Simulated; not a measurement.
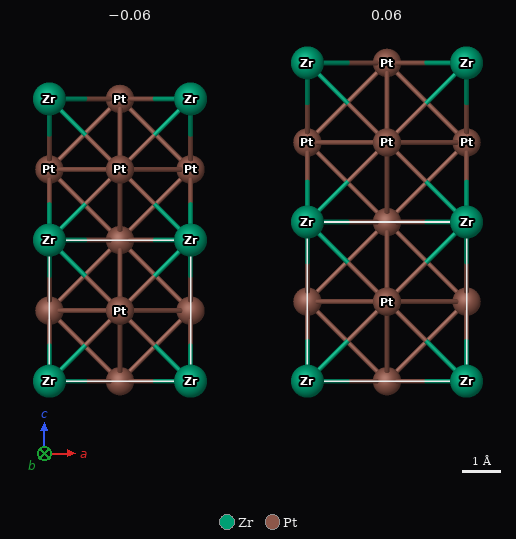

A crystal of ZrPt3 (set up in Pm-3m), under equal strain along all axes (cell held, atoms fixed by symmetry), with energies (extrapolated to zero smearing) counted from the relaxed crystal, which is the row at zero. The picture shows the first and the last member. Style: ball-and-stick. Shown: the cell of the calculation, repeated 1 × 1 × 2 with one cell outlined, along the b axis.

Computed with an electronic-structure code: DFT PBEsol, scalar-relativistic, plane waves, PAW. Set-up: plane-wave cutoff 420 eV; k-point mesh 14 × 14 × 14; occupations gaussian; smearing width 0.1 eV; no spin polarisation.

```
strain  energy (meV/atom)  a (Å)
 −0.06             512.66  3.757
 −0.04             209.78  3.837
 −0.02                  ?      ?
   0.0               0.00  3.997
  0.02              41.67  4.077
  0.04             154.03  4.157
  0.06             321.22  4.237
```

Q: Estimate the missing row from the others, and compare with the calculation.

A: A parabola through three neighbouring rows (−0.06, −0.04, 0.0) gives, with Lagrange weights, (−0.3333)(512.66) + (1.0000)(209.78) + (0.3333)(0.00) = 38.91 meV/atom. The calculation gives 48.27 meV/atom (a = 3.917 Å). The estimate is 9.36 meV/atom too low. From the first member to the last: Pt–Zr 2.657 → 2.996 Å, Pt–Pt 2.657 → 2.996 Å.

The whole series:

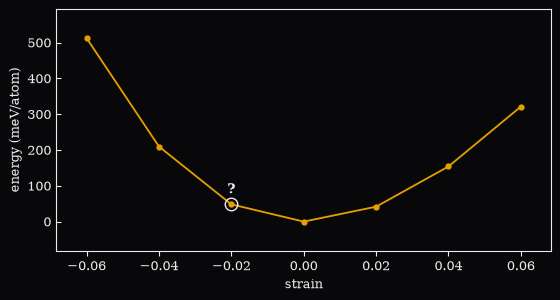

Whether another phase lies lower wasn't checked.

Time and hardware: 7 of the runs behind this (PBEsol single point; inputs of 4 atoms) took 9.5 to 14 s of wall time each (median 11 s), on one thread of Arm Neoverse V2. Launch command: `dft run input.yaml --threads 1 --pin off --max-ram 2560MiB --backend cpu --events-out ev --progress --plain --runs-dir out`. The hosts were shared, and the program was a development build.
